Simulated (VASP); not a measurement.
## Geometry relaxation of Ta (part 3 of 3)

The same run, continued: Ta (2 atoms in the cell); Kohn-Sham DFT of a periodic cell, PBE with D3(BJ), VASP PAW PBE potentials, recommended, no spin polarisation (VASP 6.6.1); cutoff 250 eV, 10×10×6 k-mesh, methfessel-paxton of 0.2 eV. The structure derives from an entry of the Crystallography Open Database. Some settings of this run were made unusual or wrong on purpose.

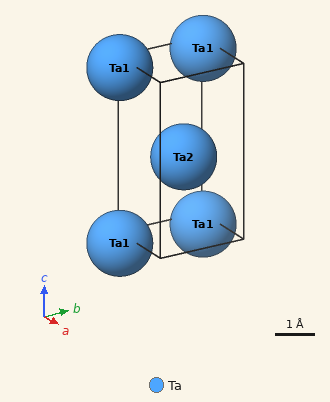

*The geometry at step 5 of the log (spheres-only view of the cell of the calculation, seen slightly off an axis; atoms are numbered from 1 in the order of the input).*

Parts of OUTCAR, continued
```
  energy  without entropy=      -24.4139879027  energy(sigma->0) =      -24.41351889

[... ionic steps 4 to 7 ...]

--------------------------------------- Ionic step        8  -------------------------------------------

 number of electron      21.9999960 magnetization

------------------------ aborting loop because EDIFF is reached ----------------------------------------

 Edisp (eV)   -1.32494

 E8    (eV) :    -0.6937

  FORCE on cell =-STRESS in cart. coord.  units (eV):
  Direction    XX          YY          ZZ          XY          YZ          ZX
  --------------------------------------------------------------------------------------
  -------------------------------------------------------------------------------------
  Total      -0.67003    -0.66580    -0.60791     0.03781     0.00133     0.00292
  in kB     -29.80241   -29.61455   -27.03930     1.68184     0.05935     0.12983
  external pressure =      -28.82 kB  Pullay stress =        0.00 kB

 VOLUME and BASIS-vectors are now :
 -----------------------------------------------------------------------------
  energy-cutoff  :      250.00
  volume of cell :       36.02
      direct lattice vectors                 reciprocal lattice vectors
    -1.651280000  1.651280000  1.651280000    -0.151397704  0.151397704  0.302795407
     1.651280000 -1.651280000  1.651280000     0.151397704 -0.151397704  0.302795407
     3.302560000  3.302560000  0.000000000     0.151397704  0.151397704  0.000000000

 POSITION                                       TOTAL-FORCE (eV/Angst)
 -----------------------------------------------------------------------------------
      4.50597      1.83441      1.79045        -0.032872     -0.074569     -0.062571
      1.20248      1.81749      1.78198         0.032872      0.074569      0.062571
 -----------------------------------------------------------------------------------
    total drift:                                0.001970     -0.001498     -0.000005

  FREE ENERGIE OF THE ION-ELECTRON SYSTEM (eV)
  ---------------------------------------------------
  free  energy   TOTEN  =       -24.9220234433 eV

  energy  without entropy=      -24.9242133785  energy(sigma->0) =      -24.92275342

--------------------------------------- Ionic step        9  -------------------------------------------

 number of electron      21.9999949 magnetization

------------------------ aborting loop because EDIFF is reached ----------------------------------------

 Edisp (eV)   -1.32494

 E8    (eV) :    -0.6937

  FORCE on cell =-STRESS in cart. coord.  units (eV):
  Direction    XX          YY          ZZ          XY          YZ          ZX
  --------------------------------------------------------------------------------------
  -------------------------------------------------------------------------------------
  Total      -0.66875    -0.66999    -0.61086     0.03823     0.00210     0.00117
  in kB     -29.74562   -29.80051   -27.17076     1.70034     0.09338     0.05215
  external pressure =      -28.91 kB  Pullay stress =        0.00 kB

 VOLUME and BASIS-vectors are now :
 -----------------------------------------------------------------------------
  energy-cutoff  :      250.00
  volume of cell :       36.02
      direct lattice vectors                 reciprocal lattice vectors
    -1.651280000  1.651280000  1.651280000    -0.151397704  0.151397704  0.302795407
     1.651280000 -1.651280000  1.651280000     0.151397704 -0.151397704  0.302795407
     3.302560000  3.302560000  0.000000000     0.151397704  0.151397704  0.000000000

 POSITION                                       TOTAL-FORCE (eV/Angst)
 -----------------------------------------------------------------------------------
      4.50597      1.83441      1.79045        -0.056667     -0.044250     -0.050175
      1.19268      1.82834      1.78365         0.056667      0.044250      0.050175
 -----------------------------------------------------------------------------------
    total drift:                                0.002197     -0.001769     -0.000211

  FREE ENERGIE OF THE ION-ELECTRON SYSTEM (eV)
  ---------------------------------------------------
  free  energy   TOTEN  =       -24.9223060033 eV

  energy  without entropy=      -24.9245283734  energy(sigma->0) =      -24.92304679

--------------------------------------- Ionic step       10  -------------------------------------------

 number of electron      21.9999952 magnetization

 Free energy of the ion-electron system (eV)
  ---------------------------------------------------
  ext. energy  EPLUGINS =         0.00000000
  ---------------------------------------------------
  free energy    TOTEN  =       -23.59797448 eV

  energy without entropy =      -23.60023679  energy(sigma->0) =      -23.59872858

 E-fermi :   5.4781     XC(G=0): -12.6238     alpha+bet :-13.2998

 val. band max:        5.4687355359   @ k =  -0.4000   0.3000   0.3333
 cond. band min:       5.4811695255   @ k =  -0.0000  -0.1000  -0.3333
 fundamental gap:      0.0124339895
 Fermi energy:         5.4781290974

 k-point     1 :       0.0000    0.0000    0.0000
  band No.  band energies     occupation
      1     -28.7657      2.00000
      2     -27.9671      2.00000
      3     -27.6002      2.00000
      4     -27.5950      2.00000
      5     -27.5940      2.00000
      6     -27.5890      2.00000
      7      -2.4329      2.00000
      8       1.1103      2.00000
      9       3.9430      2.00000
     10       6.2152     -0.00000
     11       6.2168     -0.00000
     12       6.2177     -0.00000
     13       7.0748     -0.00000
     14       9.3841     -0.00000
     15       9.4870      0.00000

 k-point     2 :       0.1000    0.0000    0.0000
  band No.  band energies     occupation
      1     -28.7294      2.00000
      2     -28.0038      2.00000
      3     -27.6832      2.00000
      4     -27.6443      2.00000
      5     -27.6138      2.00000
      6     -27.5979      2.00000
      7      -2.1002      2.00000
      8       1.4354      2.00000
      9       4.0063      2.00000
     10       6.0391     -0.00053
     11       6.0971     -0.00011
     12       6.5279     -0.00000
     13       6.5579     -0.00000
     14       9.1503     -0.00000
     15       9.2263     -0.00000

 k-point     3 :       0.0000    0.1000    0.0000
  band No.  band energies     occupation
      1     -28.7294      2.00000
      2     -28.0038      2.00000
      3     -27.6832      2.00000
      4     -27.6443      2.00000
      5     -27.6138      2.00000
      6     -27.5979      2.00000
      7      -2.1002      2.00000
      8       1.4354      2.00000
      9       4.0063      2.00000
     10       6.0391     -0.00053
     11       6.0971     -0.00011
     12       6.5279     -0.00000
     13       6.5579     -0.00000
     14       9.1503     -0.00000
     15       9.2261     -0.00000

 k-point     4 :       0.2000    0.0000    0.0000
  band No.  band energies     occupation
      1     -28.6248      2.00000
      2     -28.1351      2.00000
      3     -27.9230      2.00000
      4     -27.7126      2.00000
      5     -27.6733      2.00000
      6     -27.6197      2.00000
      7      -1.1809      2.00000
      8       2.2603      2.00000
      9       4.0971      2.00000
     10       5.5332      0.55263
     11       5.5765      0.26878
     12       5.6715     -0.04272
     13       7.5706     -0.00000
     14       8.6196     -0.00000
     15       9.2323     -0.00000

 k-point     5 :       0.0000    0.2000    0.0000
  band No.  band energies     occupation
      1     -28.6248      2.00000
      2     -28.1351      2.00000
      3     -27.9230      2.00000
      4     -27.7126      2.00000
      5     -27.6733      2.00000
      6     -27.6197      2.00000
      7      -1.1809      2.00000
      8       2.2603      2.00000
      9       4.0971      2.00000
     10       5.5332      0.55275
     11       5.5765      0.26877
     12       5.6716     -0.04275
     13       7.5705     -0.00000
     14       8.6195     -0.00000
     15       9.2323     -0.00000

 [... the levels of 18 k-points are left out ...]

 k-point    24 :       0.1000   -0.3000    0.0000
  band No.  band energies     occupation
      1     -28.5449      2.00000
      2     -28.3092      2.00000
      3     -28.1899      2.00000
      4     -27.7849      2.00000
      5     -27.6847      2.00000
      6     -27.6803      2.00000
      7      -0.1096      2.00000
      8       3.0917      2.00000
      9       4.2731      2.00000
     10       4.3247      2.00000
     11       4.9315      2.00077
     12       4.9318      2.00077
     13       9.0708     -0.00000
     14       9.2580     -0.00000
     15       9.3350     -0.00000

 [... further k-points ...]

------------------------ aborting loop because EDIFF is reached ----------------------------------------

 Edisp (eV)   -1.32494

 E8    (eV) :    -0.6937

  FORCE on cell =-STRESS in cart. coord.  units (eV):
  Direction    XX          YY          ZZ          XY          YZ          ZX
  --------------------------------------------------------------------------------------
  -------------------------------------------------------------------------------------
  Total      -0.67064    -0.67072    -0.61507     0.04102    -0.00021     0.00021
  in kB     -29.82973   -29.83337   -27.35774     1.82474    -0.00936     0.00931
  external pressure =      -29.01 kB  Pullay stress =        0.00 kB

 VOLUME and BASIS-vectors are now :
 -----------------------------------------------------------------------------
  energy-cutoff  :      250.00
  volume of cell :       36.02
      direct lattice vectors                 reciprocal lattice vectors
    -1.651280000  1.651280000  1.651280000    -0.151397704  0.151397704  0.302795407
     1.651280000 -1.651280000  1.651280000     0.151397704 -0.151397704  0.302795407
     3.302560000  3.302560000  0.000000000     0.151397704  0.151397704  0.000000000

 POSITION                                       TOTAL-FORCE (eV/Angst)
 -----------------------------------------------------------------------------------
      4.50597      1.83441      1.79045        -0.003921     -0.007545      0.002737
      1.20307      1.83276      1.79078         0.003921      0.007545     -0.002737
 -----------------------------------------------------------------------------------
    total drift:                                0.001318     -0.001819     -0.000378

  FREE ENERGIE OF THE ION-ELECTRON SYSTEM (eV)
  ---------------------------------------------------
  free  energy   TOTEN  =       -24.9229137541 eV

  energy  without entropy=      -24.9251760669  energy(sigma->0) =      -24.92366786

 reached required accuracy - stopping structural energy minimisation
```

CONTCAR
```
Ta
   1.00000000000000
    -1.6512800000000001    1.6512800000000001    1.6512800000000001
     1.6512800000000001   -1.6512800000000001    1.6512800000000001
     3.3025600000000002    3.3025600000000002    0.0000000000000000
  Ta
     2
Selective dynamics
Direct
     0.1376720000000020    0.9466109999999972    0.9599189999999993   F   F   F
     0.6375732182566157    0.4469073663272227    0.4596169480833385   T   T   T

  0.00000000E+00  0.00000000E+00  0.00000000E+00
  0.00000000E+00  0.00000000E+00  0.00000000E+00
```

Trajectory as extended XYZ (Å, eV, eV/Å), 10 frames, from step=0 to step=9
```
2
Lattice="-1.6513 1.6513 1.6513 1.6513 -1.6513 1.6513 3.3026 3.3026 0.0000" Properties=species:S:1:pos:R:3:forces:R:3 step=0 energy=-23.77111
Ta    4.5060    1.8344    1.7905    3.2559   1.3360  -0.0813
Ta    1.9942    1.4713    1.6982   -3.2559  -1.3360   0.0813
2
Lattice="-1.6513 1.6513 1.6513 1.6513 -1.6513 1.6513 3.3026 3.3026 0.0000" Properties=species:S:1:pos:R:3:forces:R:3 step=1 energy=-24.21810
Ta    4.5060    1.8344    1.7905    1.9468   0.1720  -0.0359
Ta    1.8371    1.4068    1.7021   -1.9468  -0.1720   0.0359
2
Lattice="-1.6513 1.6513 1.6513 1.6513 -1.6513 1.6513 3.3026 3.3026 0.0000" Properties=species:S:1:pos:R:3:forces:R:3 step=2 energy=-24.41328
Ta    4.5060    1.8344    1.7905    0.5873  -1.0551  -0.1388
Ta    1.6598    1.3341    1.7065   -0.5873   1.0551   0.1388
2
Lattice="-1.6513 1.6513 1.6513 1.6513 -1.6513 1.6513 3.3026 3.3026 0.0000" Properties=species:S:1:pos:R:3:forces:R:3 step=3 energy=-24.41453
Ta    4.5060    1.8344    1.7905    0.4825  -1.1637  -0.1420
Ta    1.6447    1.3279    1.7069   -0.4825   1.1637   0.1420
2
Lattice="-1.6513 1.6513 1.6513 1.6513 -1.6513 1.6513 3.3026 3.3026 0.0000" Properties=species:S:1:pos:R:3:forces:R:3 step=4 energy=-24.51013
Ta    4.5060    1.8344    1.7905    0.5087  -1.0894  -0.1939
Ta    1.5908    1.3876    1.7161   -0.5087   1.0894   0.1939
2
Lattice="-1.6513 1.6513 1.6513 1.6513 -1.6513 1.6513 3.3026 3.3026 0.0000" Properties=species:S:1:pos:R:3:forces:R:3 step=5 energy=-24.75615
Ta    4.5060    1.8344    1.7905    0.4061  -0.7304  -0.2261
Ta    1.4292    1.5666    1.7435   -0.4061   0.7304   0.2261
2
Lattice="-1.6513 1.6513 1.6513 1.6513 -1.6513 1.6513 3.3026 3.3026 0.0000" Properties=species:S:1:pos:R:3:forces:R:3 step=6 energy=-24.89943
Ta    4.5060    1.8344    1.7905   -0.2766   0.2246   0.0550
Ta    1.1058    1.9245    1.7984    0.2766  -0.2246  -0.0550
2
Lattice="-1.6513 1.6513 1.6513 1.6513 -1.6513 1.6513 3.3026 3.3026 0.0000" Properties=species:S:1:pos:R:3:forces:R:3 step=7 energy=-24.92202
Ta    4.5060    1.8344    1.7905   -0.0329  -0.0746  -0.0626
Ta    1.2025    1.8175    1.7820    0.0329   0.0746   0.0626
2
Lattice="-1.6513 1.6513 1.6513 1.6513 -1.6513 1.6513 3.3026 3.3026 0.0000" Properties=species:S:1:pos:R:3:forces:R:3 step=8 energy=-24.92231
Ta    4.5060    1.8344    1.7905   -0.0567  -0.0443  -0.0502
Ta    1.1927    1.8283    1.7836    0.0567   0.0443   0.0502
2
Lattice="-1.6513 1.6513 1.6513 1.6513 -1.6513 1.6513 3.3026 3.3026 0.0000" Properties=species:S:1:pos:R:3:forces:R:3 step=9 energy=-24.92291
Ta    4.5060    1.8344    1.7905   -0.0039  -0.0075   0.0027
Ta    1.2031    1.8328    1.7908    0.0039   0.0075  -0.0027
```

This output came from the following input.

INCAR
```
ALGO = Fast
EDIFF = 1E-7
EDIFFG = -0.01
ENCUT = 250
GGA = PE
IBRION = 2
ISIF = 2
ISMEAR = 1
IVDW = 12
LASPH = True
LCHARG = False
LREAL = False
LWAVE = False
NELM = 96
NSW = 30
PREC = Normal
SIGMA = 0.2
```

KPOINTS
```
k-points
0
Gamma
  10 10 6
```

POSCAR
```
Ta
1.0
   -1.6512800000      1.6512800000      1.6512800000
    1.6512800000     -1.6512800000      1.6512800000
    3.3025600000      3.3025600000      0.0000000000
Ta
2
Selective dynamics
Direct
    0.1376720000      0.9466110000      0.9599190000  F F F
    0.4350390000      0.5933640000      0.5246620000  T T T
```

Run as:
```bash
cat potpaw_PBE.64/Ta_pv/POTCAR > POTCAR
mpirun -np 1 vasp_std > vasp.out
```

Outcome

- outcome: converged
- space group (tolerance 0.01 Å): P-1 (2) → Im-3m (229)
- electrons treated: 22
- free energy: −24.9229 eV
- dispersion energy: −1.3249 eV
- Fermi energy: 5.478 eV
- gap on the k-point mesh: none (metallic)
- pressure: −2.90 GPa
- final volume: 36.02 Å³
- largest force (length of the vector) at the end, held atoms and coordinates included: 0.009 eV/Å
- final cell: a = 2.860 Å, b = 2.860 Å, c = 4.671 Å, α = 90.00°, β = 90.00°, γ = 109.47°
- hardware: 1 thread of Intel Xeon (Sapphire Rapids), 176 GiB of memory available, shared host
- wall time: 2.8 min
- peak memory: 0.17 GiB

Diagnosis

Some settings of this run were drawn to be unusual or wrong (NELM set to 96; NSW set to 30; ENCUT set to 250; PREC set to Normal). It converged; results that depend on the unusual settings are not reference values.
